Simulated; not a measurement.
Consider MgO.

```
Mg O
1.0
     3.48638    0.00000    0.00000
    -1.74319    3.01929    0.00000
     0.00000    0.00000    4.17804
Mg O
2 2
Direct
  0.66667 0.33333 0.75000
  0.33333 0.66667 0.25000
  0.66667 0.33333 0.25000
  0.33333 0.66667 0.75000
```

Space group P6₃/mmc; a structure from a database of computed crystals, not necessarily the ambient phase; computed pressure about 5 GPa in this cell.

Computed with DFT PBE, scalar-relativistic, plane waves, PAW.

Predict the valence pseudo-density and electron localisation function between the atoms.

Mg–O (2.01 Å): ρ is about 0.41 e/Å³ halfway; the ELF peaks at about 0.85 in the valence shell of O, 0.7 Å from its nucleus, and is about 0.35 at the midpoint; a closed-shell, largely ionic contact.

Does the calculation make it a metal, or give it a gap?

It is gapped, with a Kohn–Sham gap of 3.5 eV on the k-point mesh (the band edges may lie off the mesh, which would make the gap smaller).

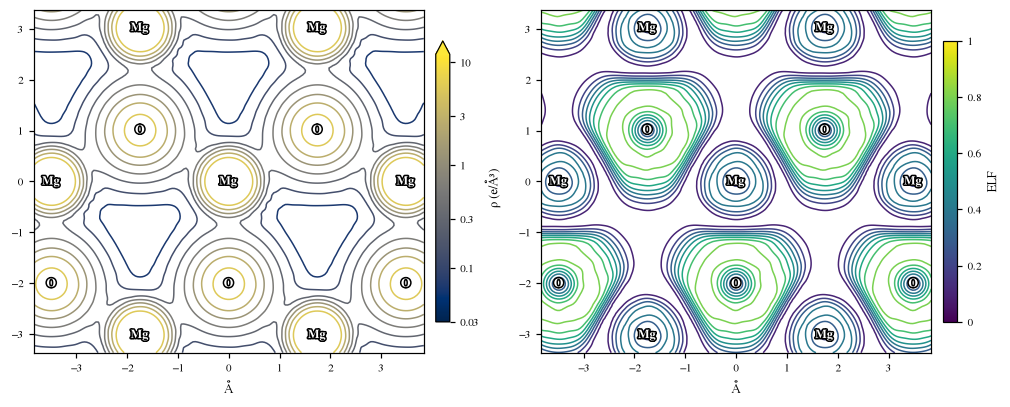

Computed valence pseudo-density and electron localisation function on the (001) plane of the conventional cell, in this order. 

In a PAW calculation such maps are meaningful between the atoms, not at the nuclei.

Time and hardware: the PBE single point behind this (4 atoms in its input) took 3.4 s (wall time) on one thread of Intel Xeon at 2.5 GHz (Skylake/Cascade Lake), with a peak memory of 0.32 GiB. Command: `dft run input.yaml --threads 1 --pin off --max-ram 2560MiB --backend cpu --events-out ev --progress --plain --runs-dir out`. The host was shared, so the time is rough. The program was a development build.
